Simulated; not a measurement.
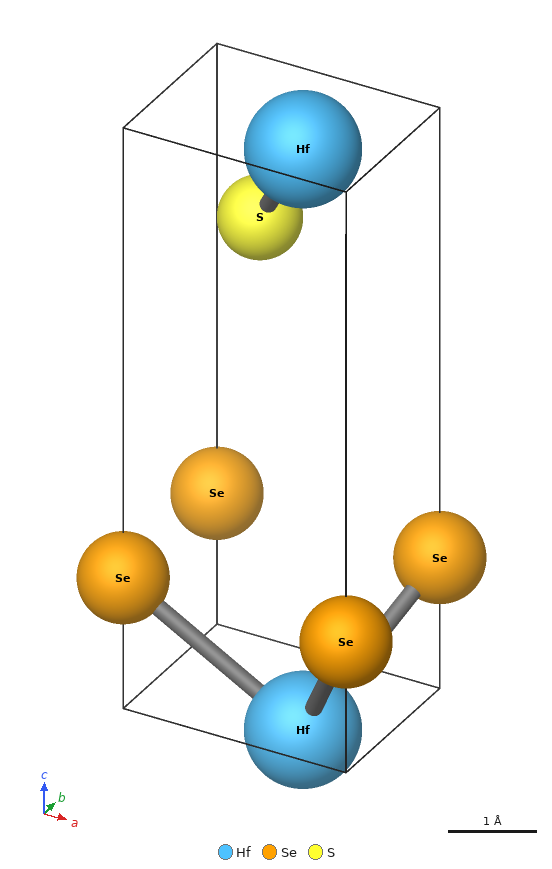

Ball-and-stick representation of a periodic structure, projected slightly off an axis. The parallelepiped is the conventional unit cell. Cell: a = 3.71 Å, b = 3.71 Å, c = 6.88 Å, α = 90.00°, β = 90.00°, γ = 120.00°.

Starting structure: a structure listed in the Materials Project. Earlier steps of the study may have refined or changed the cell and positions. A calculation with the program used it as input.

**What structure is drawn here?**

Chemical formula HfSeS. It belongs to space group P3m1 (No. 156) and has a primitive hexagonal lattice. Cell content 1 Hf, 1 Se, 1 S; Z = 1. About every Hf there are three Se and three S in an octahedral arrangement (about 2.7 Å to Se, 2.6 Å to S). About every Se there are three Hf in a trigonal pyramidal arrangement at about 2.7 Å. The coordination shell of S holds three Hf in a trigonal pyramidal arrangement at about 2.6 Å. Not all metal-metal contacts are counted. The bonds build HfSeS layers parallel to (001).

Level of theory: DFT r2SCAN, scalar-relativistic, plane waves, PAW. Settings were a kinetic-energy cutoff of 500 eV, a 12×12×4 sampling of the Brillouin zone, Gaussian smearing of 0.02 eV, no spin polarisation.

**Metal or not?**

A semiconductor at this level, with a gap of 1.10 eV, indirect.

**What does a Bader analysis give?**

Hf +2.18 e; Se -1.03 e; S -1.15 e.

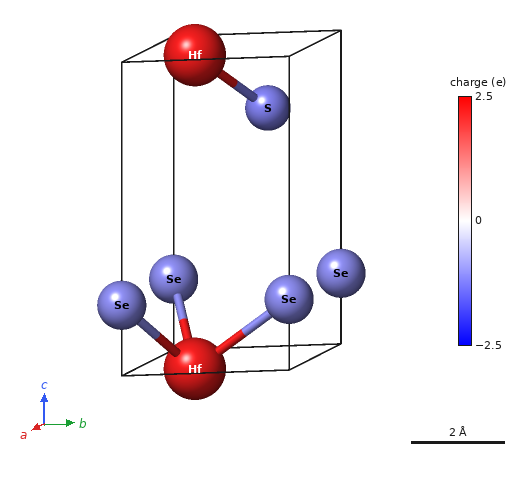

The atoms coloured by those charges. The run's cell of 3 atoms is drawn.

**Do the forces and the stress vanish for this geometry?**

No. The largest force is 0.25 eV/Å, on Se. The pressure is -1.0 GPa, so the cell would contract. The stress isn't hydrostatic: its largest component is 1.7 GPa in size.

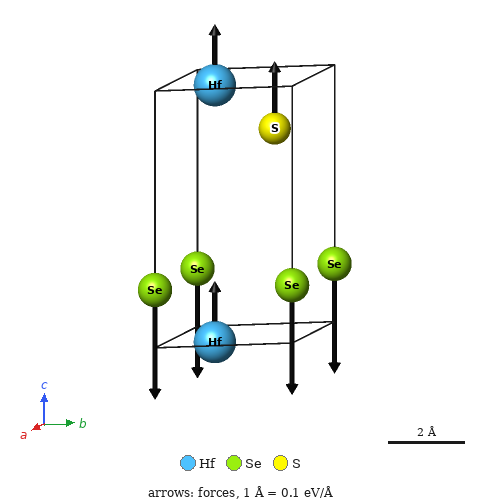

The forces as arrows. The run's cell of 3 atoms is drawn.

Cost: the r2SCAN single point behind this (3 atoms in its input) took 76 s of wall time on one thread of Intel Xeon Platinum 8488C (Sapphire Rapids), with a peak memory of 0.84 GiB. The command was `dft run input.yaml --threads 1 --pin off --max-ram 2560MiB --backend cpu --events-out ev --progress --plain --runs-dir out`. The host was shared, and the program was a development build.
